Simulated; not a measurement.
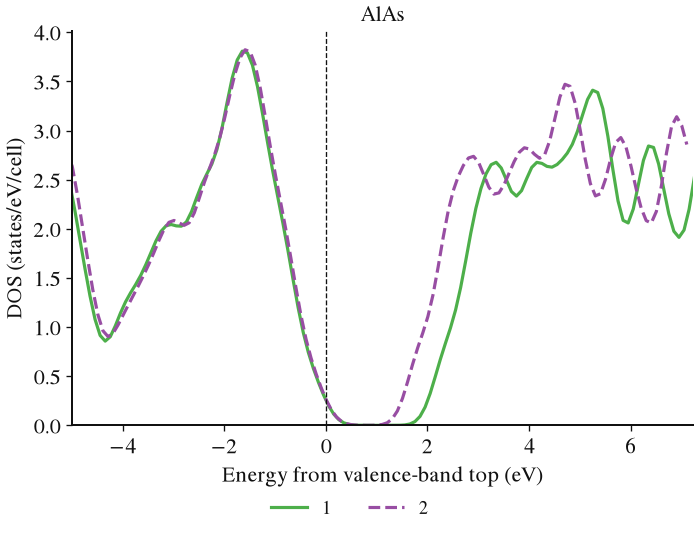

Total densities of states of wurtzite AlAs, space group P6_3mc (No. 186), 4 atoms in the cell (a = 4.002 Å, c = 6.578 Å (hexagonal axes)), by two methods on the same cell. The DOS curves are built from the levels of the k mesh with Gaussians 0.55 eV wide, which also blur the band edges; ripples of that width can come from the mesh. Each is counted from its own valence-band top.

Which curve is which? The methods: LDA, r2SCAN.

1 is r2SCAN; 2 is LDA. r2SCAN gives a gap of 2.13 eV and LDA gives a gap of 1.61 eV.

Settings. r2SCAN: built-in PAW, no spin polarisation, no spin-orbit coupling, 8×8×4 k mesh, 500 eV cutoff, Fermi-Dirac smearing of 0.05 eV. LDA: built-in PAW, no spin polarisation, no spin-orbit coupling, 8×8×4 k mesh, 420 eV cutoff, Fermi-Dirac smearing of 0.05 eV.

Gaps are the smallest over all k points computed. Spin-orbit coupling is left out, which matters for As. The PAW data sets were made with another functional. LDA, GGA and most meta-GGA functionals understate gaps. The usual form of AlAs is zincblende. LDA: the k mesh misses the band edges, so the gap on the mesh is wider than the one along the path.

Wall-clock times with 4 atoms in the input: LDA band structure, 16 s; r2SCAN band structure, 21 s. They ran on one thread of Intel Xeon at 2.3 GHz. Launch command: `dft run input.yaml --threads 1 --pin off --max-ram 3584MiB --backend cpu --events-out ev --progress --plain --runs-dir out`. Each time covers all that its run computed. The hosts were shared, and the program was a development build.
